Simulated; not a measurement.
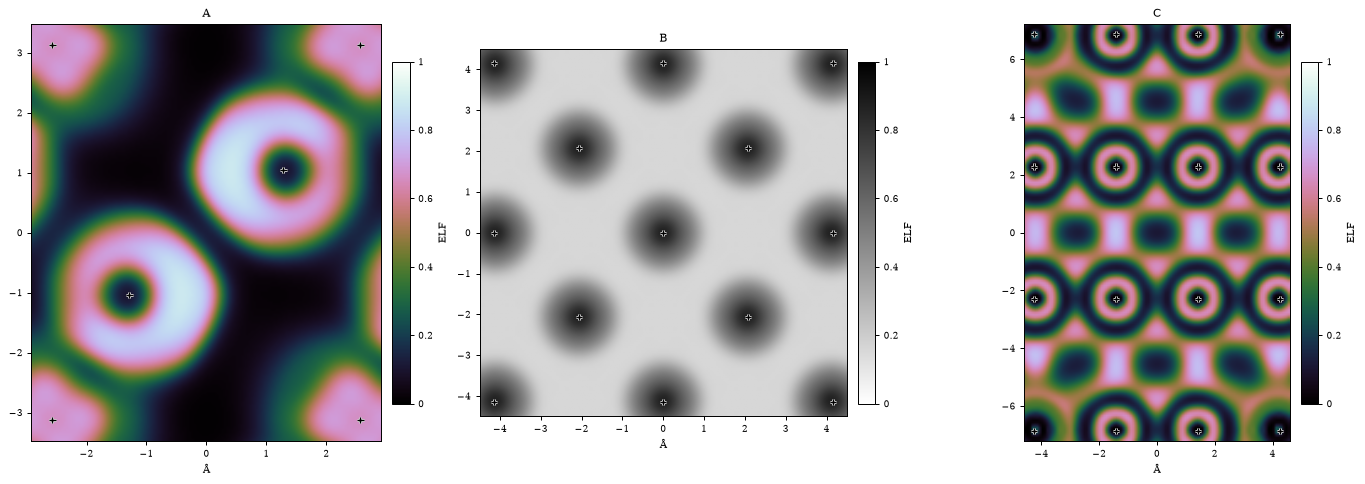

The ELF of 3 systems, each on a plane through atoms (crosses mark nuclei in the plane).

Method: DFT PBE, scalar-relativistic, plane waves, PAW.

System 1: Ag, the (100) plane of the conventional cell. Space group Fm-3m; a cell that goes back to a database of computed crystals (as listed there, or changed since), not necessarily the ambient phase; computed without spin polarisation.

```yaml
crystal:
  lattice:
    - [4.14750, 0.00000, 0.00000]
    - [0.00000, 4.14750, 0.00000]
    - [0.00000, 0.00000, 4.14750]
  atoms:
    - { symbol: Ag, position: [0.00000, 0.00000, 0.00000] }
    - { symbol: Ag, position: [0.50000, 0.50000, 0.00000] }
    - { symbol: Ag, position: [0.50000, 0.00000, 0.50000] }
    - { symbol: Ag, position: [0.00000, 0.50000, 0.50000] }
```

System 2: Ti26Ge (cell with a defect), the (110) plane of the calculation cell. Computed without spin polarisation.

System 3: PtSe2, the (110) plane of the conventional cell. Space group P-3m1; changed on purpose from its base cell (strain -0.030 along x and y, +0.015 along z, atoms carried along); not relaxed (largest force 1.2 eV/Å); computed pressure about 17 GPa in this cell.

```yaml
crystal:
  lattice:
    - [3.61228, 0.00000, 0.00000]
    - [-1.80614, 3.12833, 0.00000]
    - [0.00000, 0.00000, 5.13793]
  atoms:
    - { symbol: Pt, position: [0.00000, 0.00000, 0.00000] }
    - { symbol: Se, position: [0.33333, 0.66667, 0.25000] }
    - { symbol: Se, position: [0.66667, 0.33333, 0.75000] }
```

### Which map belongs to which system?

Panel A is system 3, PtSe2: the plane holds Pt and Se. Pt–Se (2.45 Å): the ELF is about 0.50 at the midpoint. Panel B is system 1, Ag: the plane holds Ag. Ag–Ag (2.93 Å): the ELF is about 0.15 at the midpoint: no shared electron pair shows on this line. Panel C is system 2, Ti26Ge: the plane holds Ge and Ti. Ti–Ge (2.83 Å): the ELF is about 0.30 at the midpoint: no shared electron pair shows on this line.

Wall times: PBE cell relaxation, 4.8 s on 4 threads of Intel Xeon Platinum 8259CL (Skylake/Cascade Lake); PBE single point (3 atoms), 10 s on one thread of Intel Xeon Platinum 8488C (Sapphire Rapids); PBE relaxation (27 atoms), 40 s on 4 threads of AMD EPYC 7R43 (Zen 3). Launch command of the longest: `dft run input.yaml --threads 4 --pin off --max-ram 10240MiB --backend cpu --events-out ev --progress --plain --runs-dir out`. The times give a sense of scale, and aren't a controlled comparison. The hosts were shared, so the times are rough. The program was a development build.
